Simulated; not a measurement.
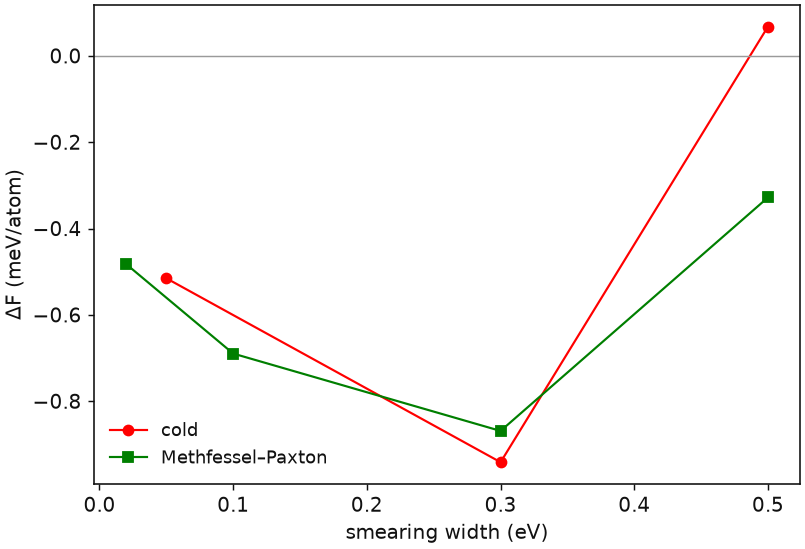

Free energy against smearing width for several smearing schemes.
SnAu (P6_3/mmc, 4 atoms in the cell); DFT PBEsol, scalar-relativistic, plane waves, PAW; cutoff 420 eV, 12×12×8 k-mesh.
ΔF is counted from the tetrahedron result.

Which schemes tolerate a large width?

Answer. Cold smearing: within 1 meV/atom of zero at 0.5 eV. Methfessel–Paxton smearing: within 1 meV/atom of zero at 0.5 eV. The width hardly matters here: ΔF stays within 1 meV/atom.

Run times: 8 timed runs behind this (PBEsol single point) took 22 to 27 s of wall time each (median 24 s), on one thread of Intel Xeon at 2.5 GHz (Skylake/Cascade Lake). Shared hosts; development build.
